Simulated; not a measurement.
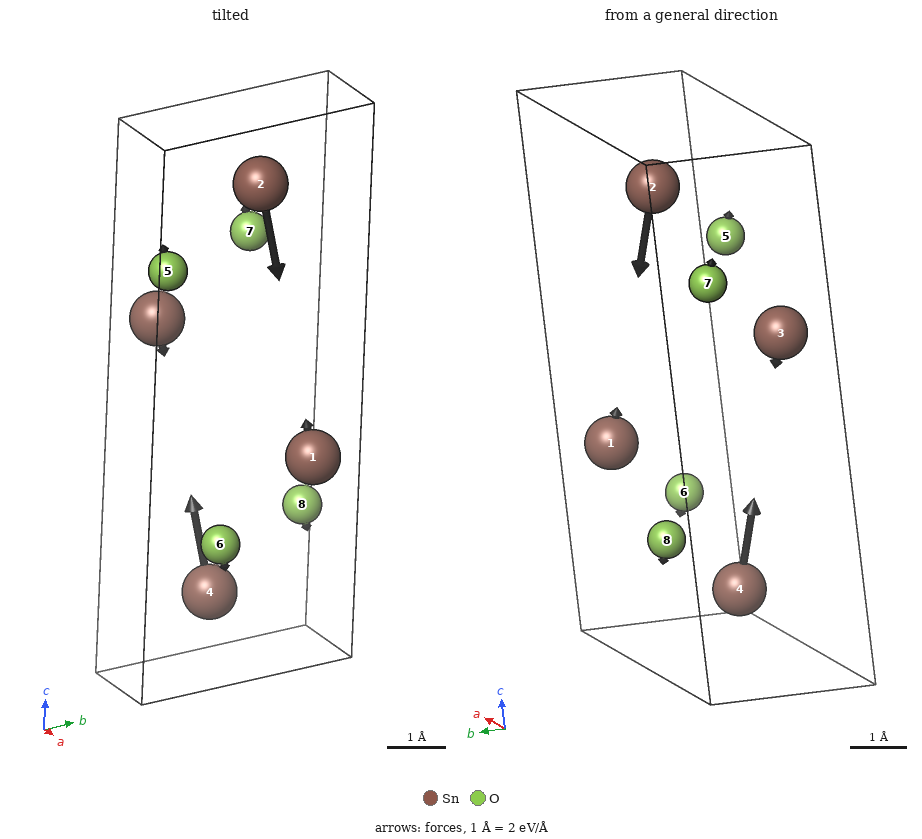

This spheres-only model is shown slightly off an axis and from a general direction. Atoms at the boundary of the simulation cell (the box) are drawn once for each face, edge or corner they touch. The arrows are the computed forces on the atoms.

System: SnO. Theory: DFT r2SCAN, scalar-relativistic, plane waves, PAW. Numerical settings: 500 eV cutoff, a 9×9×4 mesh of k-points, Gaussian smearing of 0.03 eV, no spin polarisation.

### Is the structure at a minimum of the energy?

No. The atoms still feel forces of up to about 2.6 eV/Å, far above a usual threshold of 0.01 to 0.03 eV/Å.

### Which atom is pushed hardest?

Sn2 and Sn4, about 2.6 eV/Å.

Starting structure: a structure as deposited in the Crystallography Open Database. The cell was then strained or its atoms displaced on purpose. A calculation with the program used it as input.

Timing: the r2SCAN single point behind this (8 atoms in its input) took 22 s (wall time) on 2 threads of AMD EPYC 9R45 (Zen 5), with a peak memory of 1.3 GiB. The host was shared, so the time is rough. The program was a development build.
